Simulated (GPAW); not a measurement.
# AlAs (F-43m) in GPAW: a series of runs

The runs below take AlAs through relaxation of cell and atoms, with PBE, LDA, PBEsol.

All numbers are computed with GPAW 26.7.0; they aren't measurements. Logs are shortened: lines on timing, memory, paths and dates and some standing lists are left out, and cuts for length are marked. The log counts tension as positive stress, the text compression.

### 1 The crystal as given

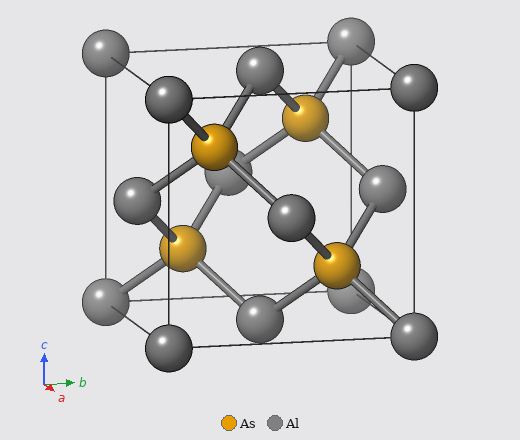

The structure, seen slightly off an axis (arsenic amber, aluminium grey).

### 2 Relaxation of cell and atoms, PBE

run.py reads:

```python
from ase.filters import FrechetCellFilter
from ase.io import read, write
from ase.optimize import BFGS
from gpaw import GPAW, PW

atoms = read('AlAs.xyz')

calc = GPAW(mode=PW(600),
            xc='PBE',
            kpts={'size': (8, 8, 8), 'gamma': True},
            occupations={'name': 'fermi-dirac', 'width': 0.05},
            nbands=11,
            convergence={'density': 1e-05, 'forces': 0.0001},
            maxiter=150,
            txt='gpaw.txt')
atoms.calc = calc
opt = BFGS(FrechetCellFilter(atoms), trajectory='relax.traj', logfile='-')
done = opt.run(fmax=0.05, steps=40)
calc.write('gs.gpw')
write('result.traj', atoms)
print('Converged:', done)
print('Cell:', atoms.cell.cellpar().round(4))
print('Volume:', round(atoms.get_volume(), 4))
print(atoms.get_scaled_positions().round(5))
```

AlAs.xyz reads:

```xyz
2
Lattice="0.0000000000 2.8304000000 2.8304000000 2.8304000000 0.0000000000 2.8304000000 2.8304000000 2.8304000000 0.0000000000" Properties=species:S:1:pos:R:3 pbc="T T T"
As     4.2456000000      4.2456000000      4.2456000000
Al     0.0000000000      0.0000000000      0.0000000000
```

Potentials or basis: GPAW PAW data sets (gpaw-data 1.2.1), pw.

Command:

```sh
OMP_NUM_THREADS=1 python run.py
```

gpaw.txt:

```text
__  _  _
 | _ |_)|_||  |
 |__||  | ||/\| - 26.7.0

Input parameters:
  mode=PW(ecut=600.0),
  convergence={'density': 1e-05, 'forces': 0.0001},
  kpts=MonkhorstPack(size=(8, 8, 8), gamma=True),
  maxiter=150,
  nbands=11,
  occupations=Occupations(name='fermi-dirac', width=0.05),
  xc=XC(name='PBE')

Diagonalizing LCAO Hamiltonian
Converting LCAO to pw mode

                    As

       Al

Atoms  # Å, Bohr magnetons
|   | symbol |        x |        y |        z |    initial magnetic moments |
|---|--------|----------|----------|----------|-----------------------------|
| 0 |     As | 4.245600 | 4.245600 | 4.245600 | ( 0.0000,  0.0000,  0.0000) |
| 1 |     Al | 0.000000 | 0.000000 | 0.000000 | ( 0.0000,  0.0000,  0.0000) |

Unit cell  # Å
| periodic |        x |        y |        z |  lengths |    angles |
|----------|----------|----------|----------|----------|-----------|
|      yes | 0.000000 | 2.830400 | 2.830400 | 4.002790 | 60.000000 |
|      yes | 2.830400 | 0.000000 | 2.830400 | 4.002790 | 60.000000 |
|      yes | 2.830400 | 2.830400 | 0.000000 | 4.002790 | 60.000000 |

Number of symmetries: 24
Symmetry operations  # r_c * U_cc + t_c -> r_c
|    | kind |            matrix            |
|----|------|------------------------------|
|  0 |  E   |  1, 0, 0,  0, 1, 0,  0, 0, 1 |
|  1 |  σ   |  1, 0, 0,  0, 0, 1,  0, 1, 0 |
|  2 |  σ   |  1, 0,-1,  0, 1,-1,  0, 0,-1 |
|  3 |  C3  |  1, 0,-1,  0, 0,-1,  0, 1,-1 |
|  4 |  C3  |  1,-1, 0,  0,-1, 1,  0,-1, 0 |
|  5 |  σ   |  1,-1, 0,  0,-1, 0,  0,-1, 1 |
|  6 |  σ   |  0, 1, 0,  1, 0, 0,  0, 0, 1 |
|  7 |  C3  |  0, 1, 0,  0, 0, 1,  1, 0, 0 |
|  8 |  C2  |  0, 1,-1,  1, 0,-1,  0, 0,-1 |
|  9 |  S4  |  0, 1,-1,  0, 0,-1,  1, 0,-1 |
| 10 |  C3  |  0, 0, 1,  1, 0, 0,  0, 1, 0 |
| 11 |  σ   |  0, 0, 1,  0, 1, 0,  1, 0, 0 |
| 12 |  S4  |  0, 0,-1,  1, 0,-1,  0, 1,-1 |
| 13 |  C3  |  0, 0,-1,  0, 1,-1,  1, 0,-1 |
| 14 |  S4  |  0,-1, 1,  1,-1, 0,  0,-1, 0 |
| 15 |  C2  |  0,-1, 1,  0,-1, 0,  1,-1, 0 |
| 16 |  C3  |  0,-1, 0,  1,-1, 0,  0,-1, 1 |
| 17 |  S4  |  0,-1, 0,  0,-1, 1,  1,-1, 0 |
| 18 |  S4  | -1, 1, 0, -1, 0, 1, -1, 0, 0 |
| 19 |  C3  | -1, 1, 0, -1, 0, 0, -1, 0, 1 |
| 20 |  C3  | -1, 0, 1, -1, 1, 0, -1, 0, 0 |
| 21 |  S4  | -1, 0, 1, -1, 0, 0, -1, 1, 0 |
[... 135 lines left out ...]
SCF iterations
|iter     | |      energy | eigst |  dens |force |
|---------|-|-------------|-------|-------|------|
|iter:   1| |   -9.477341 | -0.44 |       |      |
|iter:   2| |   -9.453215 | -2.65 | -0.83 |      |
|iter:   3| |   -9.350232 | -2.06 | -0.86 |      |
|iter:   4| |   -9.351282 | -3.49 | -1.47 |      |
|iter:   5| |   -9.351438c| -4.56 | -2.02 |      |
|iter:   6| |   -9.351448c| -6.14 | -2.83 |      |
|iter:   7| |   -9.351449c| -7.71c| -3.75 |      |
|iter:   8| |   -9.351449c| -8.55c| -4.17 |      |
|iter:   9| |   -9.351449c| -9.11c| -5.25c|      |
|iter:  10| |   -9.351449c| -9.42c| -5.70c|-16.13c|

Converged in 10 steps
Energy contributions relative to reference atoms: (reference = -68106.396865)

Energy contributions:
  Kinetic:          19.512006
  Coulomb:         -17.294915
  Zero:             -0.014479
  External:          0.000000
  Xc:              -11.554061
  Entropy:          -0.000000
  Spinorbit:         0.000000
  ----------------------------
  Free energy:      -9.351449
  Extrapolated:     -9.351449

dipole moment: (-6.377554, -6.377554, -6.377554)  # |e|*Ang

Fermi level: 5.033
Eigenvalues  # (at kpt = [0.000, 0.000, 0.000])
| band index |      eig [eV] | occ [0-2] |
|------------|---------------|-----------|
|          0 |        -7.551 |     2.000 |
|          1 |         4.309 |     2.000 |
|          2 |         4.309 |     2.000 |
|          3 |         4.309 |     2.000 |
|          4 |         6.373 |     0.000 |
|          5 |         8.602 |     0.000 |
|          6 |         8.602 |     0.000 |
|          7 |         8.602 |     0.000 |
[... 4 lines left out ...]
Gap: 1.432 eV
Transition (v -> c):
  (s=0, k=0, n=3, [0.00, 0.00, 0.00]) -> (s=0, k=24, n=4, [0.50, 0.50, 0.00])
Direct/indirect transitions are different
Direct gap: 2.064 eV
Transition at: (s=0, k=0, n=3, [0.00, 0.00, 0.00])

Stress tensor  # eV/Ang^3
|         x |         y |         z |
|-----------|-----------|-----------|
| -0.018149 | -0.000000 |  0.000000 |
| -0.000000 | -0.018149 | -0.000000 |
|  0.000000 | -0.000000 | -0.018149 |

Forces  # eV/Ang
|       x |        y |        z |
|---------|----------|----------|
| 0.00000 |  0.00000 | -0.00000 |  # As   0
| 0.00000 | -0.00000 |  0.00000 |  # Al   1

Interpolating wave functions to new cell

                    As

       Al

Atoms  # Å, Bohr magnetons
|   | symbol |        x |         y |        z |    initial magnetic moments |
|---|--------|----------|-----------|----------|-----------------------------|
| 0 |     As | 4.258098 |  4.258098 | 4.258098 | ( 0.0000,  0.0000,  0.0000) |
[... 53 lines left out ...]
|iter:   7| |   -9.357880c| -8.67c| -4.98 |      |
|iter:   8| |   -9.357880c| -9.36c| -5.42c|      |
|iter:   9| |   -9.357880c|-10.46c| -6.51c|-16.13c|

Converged in 9 steps
Energy contributions relative to reference atoms: (reference = -68106.396865)

Energy contributions:
  Kinetic:          18.595511
  Coulomb:         -16.544593
  Zero:             -0.013870
  External:          0.000000
  Xc:              -11.394928
  Entropy:          -0.000000
  Spinorbit:         0.000000
  ----------------------------
  Free energy:      -9.357880
  Extrapolated:     -9.357880

dipole moment: (-6.417855, -6.417855, -6.417855)  # |e|*Ang

Fermi level: 4.963
Eigenvalues  # (at kpt = [0.000, 0.000, 0.000])
| band index |      eig [eV] | occ [0-2] |
|------------|---------------|-----------|
|          0 |        -7.581 |     2.000 |
|          1 |         4.231 |     2.000 |
|          2 |         4.231 |     2.000 |
|          3 |         4.231 |     2.000 |
|          4 |         6.225 |     0.000 |
|          5 |         8.509 |     0.000 |
|          6 |         8.509 |     0.000 |
|          7 |         8.509 |     0.000 |
[... 4 lines left out ...]
Gap: 1.448 eV
Transition (v -> c):
  (s=0, k=0, n=3, [0.00, 0.00, 0.00]) -> (s=0, k=24, n=4, [0.50, 0.50, 0.00])
Direct/indirect transitions are different
Direct gap: 1.994 eV
Transition at: (s=0, k=0, n=3, [0.00, 0.00, 0.00])

Stress tensor  # eV/Ang^3
|         x |         y |         z |
|-----------|-----------|-----------|
| -0.013842 |  0.000000 |  0.000000 |
|  0.000000 | -0.013842 |  0.000000 |
|  0.000000 |  0.000000 | -0.013842 |

Forces  # eV/Ang
|       x |        y |       z |
|---------|----------|---------|
| 0.00000 |  0.00000 | 0.00000 |  # As   0
| 0.00000 | -0.00000 | 0.00000 |  # Al   1

Interpolating wave functions to new cell

                    As

       Al

Atoms  # Å, Bohr magnetons
|   | symbol |        x |         y |        z |    initial magnetic moments |
|---|--------|----------|-----------|----------|-----------------------------|
| 0 |     As | 4.300071 |  4.300071 | 4.300071 | ( 0.0000,  0.0000,  0.0000) |
| 1 |     Al | 0.000000 | -0.000000 | 0.000000 | ( 0.0000,  0.0000,  0.0000) |

Unit cell  # Å
| periodic |         x |         y |         z |  lengths |    angles |
|----------|-----------|-----------|-----------|----------|-----------|
|      yes | -0.000000 |  2.866714 |  2.866714 | 4.054146 | 60.000000 |
|      yes |  2.866714 | -0.000000 |  2.866714 | 4.054146 | 60.000000 |
|      yes |  2.866714 |  2.866714 | -0.000000 | 4.054146 | 60.000000 |

Number of symmetries: 24
Symmetry operations  # r_c * U_cc + t_c -> r_c
|    | kind |            matrix            |
|----|------|------------------------------|
|  0 |  E   |  1, 0, 0,  0, 1, 0,  0, 0, 1 |
|  1 |  σ   |  1, 0, 0,  0, 0, 1,  0, 1, 0 |
|  2 |  σ   |  1, 0,-1,  0, 1,-1,  0, 0,-1 |
|  3 |  C3  |  1, 0,-1,  0, 0,-1,  0, 1,-1 |
|  4 |  C3  |  1,-1, 0,  0,-1, 1,  0,-1, 0 |
|  5 |  σ   |  1,-1, 0,  0,-1, 0,  0,-1, 1 |
|  6 |  σ   |  0, 1, 0,  1, 0, 0,  0, 0, 1 |
|  7 |  C3  |  0, 1, 0,  0, 0, 1,  1, 0, 0 |
|  8 |  C2  |  0, 1,-1,  1, 0,-1,  0, 0,-1 |
|  9 |  S4  |  0, 1,-1,  0, 0,-1,  1, 0,-1 |
| 10 |  C3  |  0, 0, 1,  1, 0, 0,  0, 1, 0 |
| 11 |  σ   |  0, 0, 1,  0, 1, 0,  1, 0, 0 |
| 12 |  S4  |  0, 0,-1,  1, 0,-1,  0, 1,-1 |
| 13 |  C3  |  0, 0,-1,  0, 1,-1,  1, 0,-1 |
| 14 |  S4  |  0,-1, 1,  1,-1, 0,  0,-1, 0 |
| 15 |  C2  |  0,-1, 1,  0,-1, 0,  1,-1, 0 |
| 16 |  C3  |  0,-1, 0,  1,-1, 0,  0,-1, 1 |
| 17 |  S4  |  0,-1, 0,  0,-1, 1,  1,-1, 0 |
| 18 |  S4  | -1, 1, 0, -1, 0, 1, -1, 0, 0 |
| 19 |  C3  | -1, 1, 0, -1, 0, 0, -1, 0, 1 |
| 20 |  C3  | -1, 0, 1, -1, 1, 0, -1, 0, 0 |
| 21 |  S4  | -1, 0, 1, -1, 0, 0, -1, 1, 0 |
[... 135 lines left out ...]
SCF iterations
|iter     | |      energy | eigst |  dens |force |
|---------|-|-------------|-------|-------|------|
|iter:   1| |   -9.384454 | -1.93 |       |      |
|iter:   2| |   -9.381922 | -4.34 | -1.65 |      |
|iter:   3| |   -9.368120 | -3.26 | -1.69 |      |
|iter:   4| |   -9.367593 | -4.69 | -2.38 |      |
|iter:   5| |   -9.367537c| -5.61 | -2.90 |      |
|iter:   6| |   -9.367536c| -6.60 | -3.43 |      |
|iter:   7| |   -9.367536c| -7.57c| -4.44 |      |
|iter:   8| |   -9.367536c| -8.26c| -4.88 |      |
|iter:   9| |   -9.367536c| -9.35c| -5.97c|      |
|iter:  10| |   -9.367536c|-10.05c| -6.38c|-16.37c|

Converged in 10 steps
Energy contributions relative to reference atoms: (reference = -68106.396865)

Energy contributions:
  Kinetic:          15.651151
  Coulomb:         -14.132532
  Zero:             -0.011867
  External:          0.000000
  Xc:              -10.874288
  Entropy:          -0.000000
  Spinorbit:         0.000000
  ----------------------------
  Free energy:      -9.367536
  Extrapolated:     -9.367536

dipole moment: (-6.553271, -6.553271, -6.553271)  # |e|*Ang

Fermi level: 4.731
Eigenvalues  # (at kpt = [0.000, 0.000, 0.000])
| band index |      eig [eV] | occ [0-2] |
|------------|---------------|-----------|
|          0 |        -7.676 |     2.000 |
|          1 |         3.974 |     2.000 |
|          2 |         3.974 |     2.000 |
|          3 |         3.974 |     2.000 |
|          4 |         5.738 |     0.000 |
|          5 |         8.202 |     0.000 |
|          6 |         8.202 |     0.000 |
|          7 |         8.202 |     0.000 |
[... 4 lines left out ...]
Gap: 1.497 eV
Transition (v -> c):
  (s=0, k=0, n=3, [0.00, 0.00, 0.00]) -> (s=0, k=24, n=4, [0.50, 0.50, 0.00])
Direct/indirect transitions are different
Direct gap: 1.763 eV
Transition at: (s=0, k=0, n=3, [0.00, 0.00, 0.00])

Stress tensor  # eV/Ang^3
|         x |         y |         z |
|-----------|-----------|-----------|
| -0.000570 | -0.000000 |  0.000000 |
| -0.000000 | -0.000570 |  0.000000 |
|  0.000000 |  0.000000 | -0.000570 |

Forces  # eV/Ang
|        x |        y |        z |
|----------|----------|----------|
| -0.00000 | -0.00000 | -0.00000 |  # As   0
| -0.00000 |  0.00000 | -0.00000 |  # Al   1

# Writing to gs.gpw (mode='')
```

Wall time 23 s (1 thread of Arm Neoverse V2, shared host); peak memory 0.17 GiB.

What came out:

```yaml
Free_energy: -9.3675 eV
Relaxed_volume: 23.56 Å³/atom
Relaxed_cell: a = 4.054 Å, b = 4.054 Å, c = 4.054 Å, α = 60.00°, β = 60.00°, γ = 60.00°
Space_group_after_relaxing: F-43m (No. 216)
Energy_gained_by_relaxing: 8.0 meV/atom
Ionic_steps: 3
Pressure_after_relaxing: 0.1 GPa
Band_gap_on_the_k_mesh: 1.50 eV, indirect (least direct gap 1.76 eV)
```

The path:
```csv
step,energy change (eV),largest force (eV/Å),pressure (GPa),volume (Å³)
1,0.0000,0.0000,2.91,45.35
2,-0.0064,0.0000,2.22,45.75
3,-0.0161,0.0000,0.09,47.12
```

Final structure:
```yaml
crystal:
  lattice:
    - [0.00000, 2.86671, 2.86671]
    - [2.86671, 0.00000, 2.86671]
    - [2.86671, 2.86671, 0.00000]
  atoms:
    - { symbol: As, position: [0.75000, 0.75000, 0.75000] }
    - { symbol: Al, position: [0.00000, 0.00000, 0.00000] }
```

Levels at points of the mesh, in eV from the valence-band top:
```tsv
k point	band 1	band 2	band 3	band 4	band 5	band 6	band 7
(0.00, 0.00, 0.00)	-11.65	0.00	0.00	0.00	1.76	4.23	4.23
(0.50, 0.50, 0.00)	-9.80	-5.30	-2.09	-2.09	1.50	2.29	10.05
(0.50, 0.50, 0.50)	-10.32	-5.41	-0.80	-0.80	2.00	4.65	4.65
```

Caveat: later steps reuse the first step's grids. Zero-point motion and thermal expansion aren't in these numbers.

### 3 Relaxation of cell and atoms, LDA, target pressure -2 GPa, at which the enthalpy is minimised

run.py reads:

```python
from ase import Atoms
from ase.filters import FrechetCellFilter
from ase.io import write
from ase.optimize import FIRE
from ase.units import GPa
from gpaw import GPAW, PW

atoms = Atoms(['As', 'Al'],
              cell=[[0.0, 2.8304, 2.8304],
                    [2.8304, 0.0, 2.8304],
                    [2.8304, 2.8304, 0.0]],
              scaled_positions=[[0.75, 0.75, 0.75],
                                [0.0, 0.0, 0.0]],
              pbc=True)

calc = GPAW(mode=PW(600),
            xc='LDA',
            kpts={'size': (8, 8, 8), 'gamma': True},
            occupations={'name': 'fermi-dirac', 'width': 0.05},
            nbands=11,
            convergence={'density': 1e-05, 'forces': 0.0001},
            maxiter=150,
            txt='gpaw.txt')
atoms.calc = calc
opt = FIRE(FrechetCellFilter(atoms, scalar_pressure=-2 * GPa), trajectory='relax.traj', logfile='-')
done = opt.run(fmax=0.02, steps=100)
calc.write('gs.gpw')
write('result.traj', atoms)
print('Converged:', done)
print('Cell:', atoms.cell.cellpar().round(4))
print('Volume:', round(atoms.get_volume(), 4))
print(atoms.get_scaled_positions().round(5))
```

Potentials or basis: the program's PAW data sets (release 1.2.1) made for this functional, pw.

Command:

```sh
OMP_NUM_THREADS=1 python run.py
```

It took 43 s on 1 thread of Arm Neoverse V2, shared host; peak memory 0.22 GiB.

The run converged. Its results:

| Quantity | Value |
| --- | --- |
| Free energy | -10.4963 eV |
| Relaxed volume | 23.06 Å³/atom |
| Relaxed cell | a = 4.026 Å, b = 4.026 Å, c = 4.026 Å, α = 60.00°, β = 60.00°, γ = 60.00° |
| Space group after relaxing | F-43m (No. 216) |
| Energy change on relaxing (the enthalpy is what falls) | +3.8 meV/atom |
| Ionic steps | 8 |
| Pressure after relaxing | -2.1 GPa |
| Band gap on the k mesh | 1.37 eV, indirect (least direct gap 1.74 eV) |

The path:
| step | energy change (eV) | largest force (eV/Å) | pressure (GPa) | volume (Å³) |
| --- | --- | --- | --- | --- |
| 1 | 0.0000 | 0.0000 | -0.96 | 45.35 |
| 2 | 0.0006 | 0.0000 | -1.12 | 45.45 |
| 3 | 0.0021 | 0.0000 | -1.40 | 45.64 |
| 4 | 0.0045 | 0.0000 | -1.77 | 45.88 |
| 5 | 0.0078 | 0.0000 | -2.17 | 46.15 |
| 6 | 0.0078 | 0.0000 | -2.16 | 46.15 |
| 7 | 0.0077 | 0.0000 | -2.15 | 46.14 |
| 8 | 0.0075 | 0.0000 | -2.13 | 46.13 |

Final structure:
```
As Al
1.0
     0.00000    2.84648    2.84648
     2.84648    0.00000    2.84648
     2.84648    2.84648    0.00000
As Al
1 1
Direct
  0.75000 0.75000 0.75000
  0.00000 0.00000 0.00000
```

Levels at points of the mesh, in eV from the valence-band top:
```tsv
k point	band 1	band 2	band 3	band 4	band 5	band 6	band 7
(0.00, 0.00, 0.00)	-11.81	0.00	0.00	0.00	1.74	4.23	4.23
(0.50, 0.50, 0.00)	-9.92	-5.39	-2.14	-2.14	1.37	2.20	10.10
(0.50, 0.50, 0.50)	-10.44	-5.52	-0.81	-0.81	1.96	4.64	4.64
```

Caveat: later steps reuse the first step's grids.

### 4 Relaxation of cell and atoms, PBEsol, target pressure 10 GPa, at which the enthalpy is minimised

run.py, as its differences from that of step 3:

```diff
@@ -3,5 +3,7 @@
 from ase.io import write
-from ase.optimize import FIRE
+from ase.optimize import BFGS
 from ase.units import GPa
-from gpaw import GPAW, PW
+from gpaw import GPAW, PW, setup_paths
+
+setup_paths.insert(0, '.')
 
@@ -16,3 +18,3 @@
 calc = GPAW(mode=PW(600),
-            xc='LDA',
+            xc='PBEsol',
             kpts={'size': (8, 8, 8), 'gamma': True},
@@ -24,4 +26,4 @@
 atoms.calc = calc
-opt = FIRE(FrechetCellFilter(atoms, scalar_pressure=-2 * GPa), trajectory='relax.traj', logfile='-')
-done = opt.run(fmax=0.02, steps=100)
+opt = BFGS(FrechetCellFilter(atoms, scalar_pressure=10 * GPa), trajectory='relax.traj', logfile='-')
+done = opt.run(fmax=0.01, steps=40)
 calc.write('gs.gpw')
```

Potentials or basis: PAW data sets generated in the run's folder for this functional, pw.

Command:

```sh
gpaw-setup -f PBEsol Al As
OMP_NUM_THREADS=1 python run.py
```

Run time: 31 s. Hardware: 1 thread of Arm Neoverse V2, shared host; peak memory 0.18 GiB.

The run converged. Its results:

| Property | Result |
| --- | --- |
| Free energy | -9.9135 eV |
| Relaxed volume | 20.57 Å³/atom |
| Relaxed cell | a = 3.875 Å, b = 3.875 Å, c = 3.875 Å, α = 60.00°, β = 60.00°, γ = 60.00° |
| Space group after relaxing | F-43m (No. 216) |
| Energy change on relaxing (the enthalpy is what falls) | +66.3 meV/atom |
| Ionic steps | 4 |
| Pressure after relaxing | 10.0 GPa |
| Band gap on the k mesh | 1.13 eV, indirect (least direct gap 2.76 eV) |

The path:
| step | energy change (eV) | largest force (eV/Å) | pressure (GPa) | volume (Å³) |
| --- | --- | --- | --- | --- |
| 1 | 0.0000 | 0.0000 | 0.85 | 45.35 |
| 2 | 0.0151 | 0.0000 | 3.09 | 44.11 |
| 3 | 0.1512 | 0.0000 | 10.75 | 40.85 |
| 4 | 0.1326 | 0.0000 | 9.95 | 41.13 |

Final structure:
```yaml
crystal:
  lattice:
    - [0.00000, 2.73985, 2.73985]
    - [2.73985, 0.00000, 2.73985]
    - [2.73985, 2.73985, 0.00000]
  atoms:
    - { symbol: As, position: [0.75000, 0.75000, 0.75000] }
    - { symbol: Al, position: [0.00000, 0.00000, 0.00000] }
```

Levels at points of the mesh, in eV from the valence-band top:
| k point | band 1 | band 2 | band 3 | band 4 | band 5 | band 6 | band 7 |
| --- | --- | --- | --- | --- | --- | --- | --- |
| (0.00, 0.00, 0.00) | -12.47 | 0.00 | 0.00 | 0.00 | 2.76 | 4.43 | 4.43 |
| (0.50, 0.50, 0.00) | -10.15 | -5.81 | -2.41 | -2.41 | 1.13 | 2.21 | 11.05 |
| (0.50, 0.50, 0.50) | -10.80 | -6.07 | -0.90 | -0.90 | 2.45 | 4.70 | 4.70 |

Caveat: later steps reuse the first step's grids.

### 5 Overview

```tsv
level	potentials or basis	cell	optimizer	fmax	max steps	target pressure	gap on the mesh (eV)	pressure (GPa)
PBE	GPAW PAW data sets (gpaw-data 1.2.1), pw	relaxed	BFGS	0.05 eV/Å	40	-	1.50	0.1
LDA	the program's PAW data sets (release 1.2.1) made for this functional, pw	relaxed to -2 GPa	FIRE	0.02 eV/Å	100	-2 GPa	1.37	-2.1
PBEsol	PAW data sets generated in the run's folder for this functional, pw	relaxed to 10 GPa	BFGS	0.01 eV/Å	40	10 GPa	1.13	10.0
```

Alike in all rows: task relaxation of cell and atoms; no spin polarisation; k mesh 8 × 8 × 8; cutoff (eV) 600; smearing fermi-dirac 0.05 eV.

Caveats: later steps reuse the first step's grids.

Total energies depend on the potentials used, so only differences within one code and one set of settings carry meaning.
